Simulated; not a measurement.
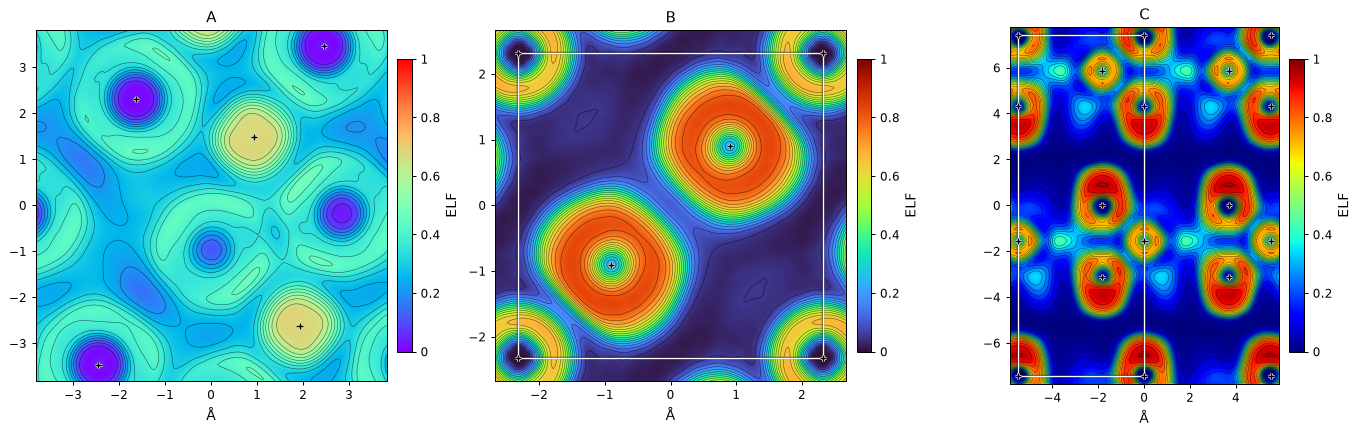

The electron localisation function of 3 systems, each on a plane through atoms (crosses mark nuclei in the plane).

All numbers below come from DFT PBE, scalar-relativistic, plane waves, PAW.

System 1: MoS2, the (100) plane of the conventional cell. Space group C2/c; a cell that goes back to a database of computed crystals (as listed there, or changed since), not necessarily the ambient phase; computed without spin polarisation.

```yaml
crystal:
  lattice:
    - [-3.18507, 0.00000, 0.00000]
    - [0.00000, -5.51670, 0.00000]
    - [1.18464, 0.00000, 14.80800]
  atoms:
    - { symbol: Mo, position: [0.50000, 0.83241, 0.25000] }
    - { symbol: Mo, position: [0.00000, 0.33241, 0.25000] }
    - { symbol: Mo, position: [0.00000, 0.66759, 0.75000] }
    - { symbol: Mo, position: [0.50000, 0.16759, 0.75000] }
    - { symbol: S, position: [0.46079, 0.83426, 0.64448] }
    - { symbol: S, position: [0.96079, 0.33426, 0.64448] }
    - { symbol: S, position: [0.03921, 0.66574, 0.35552] }
    - { symbol: S, position: [0.53921, 0.16574, 0.35552] }
    - { symbol: S, position: [0.53921, 0.83426, 0.85552] }
    - { symbol: S, position: [0.03921, 0.33426, 0.85552] }
    - { symbol: S, position: [0.96079, 0.66574, 0.14448] }
    - { symbol: S, position: [0.46079, 0.16574, 0.14448] }
```

System 2: GePt, the (100) plane of the calculation cell. Space group Pnma.

```
CELL_PARAMETERS angstrom
-5.82734 3.75235 0.00000
5.82734 3.75235 0.00000
0.00000 -3.75235 -6.17576
ATOMIC_POSITIONS crystal
Ge 0.67418 0.48753 0.41171
Ge 0.17418 0.98753 0.41171
Ge 0.82582 0.01247 0.58829
Ge 0.32582 0.51247 0.58829
Ge 0.73753 0.42418 0.91171
Ge 0.23753 0.92418 0.91171
Ge 0.76247 0.07582 0.08829
Ge 0.26247 0.57582 0.08829
Pt 0.27784 0.27968 0.80752
Pt 0.77784 0.77968 0.80752
Pt 0.22216 0.22032 0.19248
Pt 0.72216 0.72032 0.19248
Pt 0.52968 0.02784 0.30752
Pt 0.02968 0.52784 0.30752
Pt 0.97032 0.47216 0.69248
Pt 0.47032 0.97216 0.69248
```

System 3: TiO2, the (001) plane of the conventional cell. Space group P4₂/mnm; a cell that goes back to a database of computed crystals (as listed there, or changed since), not necessarily the ambient phase; computed without spin polarisation.

```yaml
crystal:
  lattice:
    - [4.64332, 0.00000, 0.00000]
    - [0.00000, 4.64332, 0.00000]
    - [0.00000, 0.00000, 2.96387]
  atoms:
    - { symbol: Ti, position: [0.50000, 0.50000, 0.00000] }
    - { symbol: Ti, position: [0.00000, 0.00000, 0.50000] }
    - { symbol: O, position: [0.69487, 0.69487, 0.50000] }
    - { symbol: O, position: [0.80513, 0.19487, 0.00000] }
    - { symbol: O, position: [0.19487, 0.80513, 0.00000] }
    - { symbol: O, position: [0.30513, 0.30513, 0.50000] }
```

**Match each panel to its system.**

Panel A is system 2, GePt: the plane holds Ge and Pt. Ge–Pt (2.51 Å): the ELF is about 0.40 at the midpoint. Panel B is system 3, TiO2: the plane holds Ti and O. Ti–O (2.00 Å): the ELF peaks at about 0.85 in the valence shell of O, 0.6 Å from its nucleus, and is about 0.20 at the midpoint; no localised pair shows between them. Panel C is system 1, MoS2: the plane holds Mo and S. Mo–S (2.41 Å): the ELF peaks at about 0.85 in the valence shell of S, 0.8 Å from its nucleus, and is about 0.45 at the midpoint.

Wall times: PBE relaxation (6 atoms), 43 s on one thread; PBE cell relaxation (2 runs, 6 to 16 atoms), 8.1 s to 2 min each on 2 to 8 threads. They ran on AMD EPYC 7R43 (Zen 3) or Intel Xeon 6975P-C (Granite Rapids). Launch command of the longest: `dft run input.yaml --threads 2 --pin off --max-ram 5120MiB --backend cpu --events-out ev --progress --plain --runs-dir out`. Each time covers all that its run computed. The hosts were shared, so the times are rough. The program was a development build.
